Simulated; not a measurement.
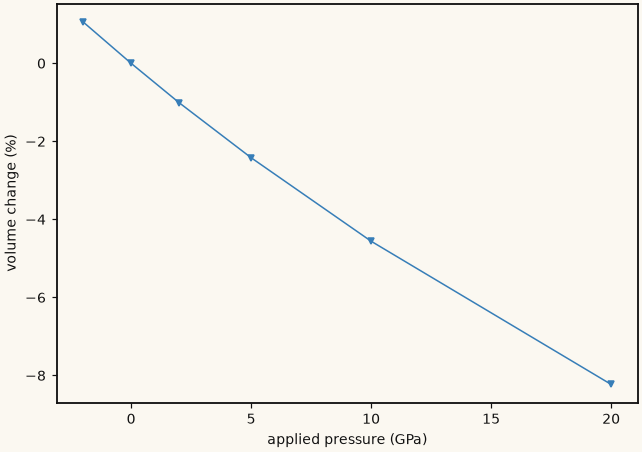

The picture above shows the volume change against applied pressure for TaSi₂, space group P6_422 (No. 181).

Starting cell:
```yaml
crystal:
  lattice:
    - [4.78000, 0.00000, 0.00000]
    - [-2.39000, 4.13960, 0.00000]
    - [0.00000, 0.00000, 6.55480]
  atoms:
    - { symbol: Ta, position: [0.50000, 0.00000, 0.00000] }
    - { symbol: Ta, position: [0.50000, 0.50000, 0.66667] }
    - { symbol: Ta, position: [0.00000, 0.50000, 0.33333] }
    - { symbol: Si, position: [0.15830, 0.31650, 0.00000] }
    - { symbol: Si, position: [0.84170, 0.15830, 0.66667] }
    - { symbol: Si, position: [0.68350, 0.84170, 0.33333] }
    - { symbol: Si, position: [0.84170, 0.68350, 0.00000] }
    - { symbol: Si, position: [0.15830, 0.84170, 0.66667] }
    - { symbol: Si, position: [0.31650, 0.15830, 0.33333] }
```

Calculation: volume, enthalpy and cell of a crystal along a series of hydrostatic pressures at zero temperature, keeping its symmetry; changes are against the given cell; the k mesh follows the cell and the gap; plane waves with PAW datasets, Γ-centred k mesh; energies extrapolated to zero smearing. Level: r2SCAN, no spin polarisation.

wave cutoff 500 eV; occupations Gaussian; k mesh at zero pressure 12×12×6; smearing width at zero pressure 0.1 eV.

From this curve and the settings, what does the calculation give for the change of a, change of c and enthalpy change at the same points?

The change of a falls from 0.39 % at applied pressure −2 GPa to −3.13 % at 20 GPa. The change of c falls from 0.28 % at applied pressure −2 GPa to −2.19 % at 20 GPa. The enthalpy change rises from −0.18 eV/atom at applied pressure −2 GPa to 1.72 eV/atom at 20 GPa.

| applied pressure (GPa) | change of a (%) | change of c (%) | enthalpy change (eV/atom) |
| --- | --- | --- | --- |
| −2 | 0.39 | 0.28 | −0.18 |
| 0 | 0.00 | 0.00 | 0.00 |
| 2 | −0.38 | −0.25 | 0.18 |
| 5 | −0.92 | −0.61 | 0.44 |
| 10 | −1.73 | −1.18 | 0.88 |
| 20 | −3.13 | −2.19 | 1.72 |

Time and hardware: 6 timed runs behind this (inputs of 9 atoms) took 3.2 to 9.1 min of wall time each (median 3.7 min), on 2 threads of AMD EPYC (Zen 3) or Intel Xeon at 2.5 GHz (Skylake/Cascade Lake). Among them: r2SCAN cell relaxation, 9.1 min. Launch command: `dft run input.yaml --threads 2 --pin off --max-ram 5120MiB --backend cpu --events-out ev --progress --plain --runs-dir out`. The hosts were shared with other jobs. The program was a development build.
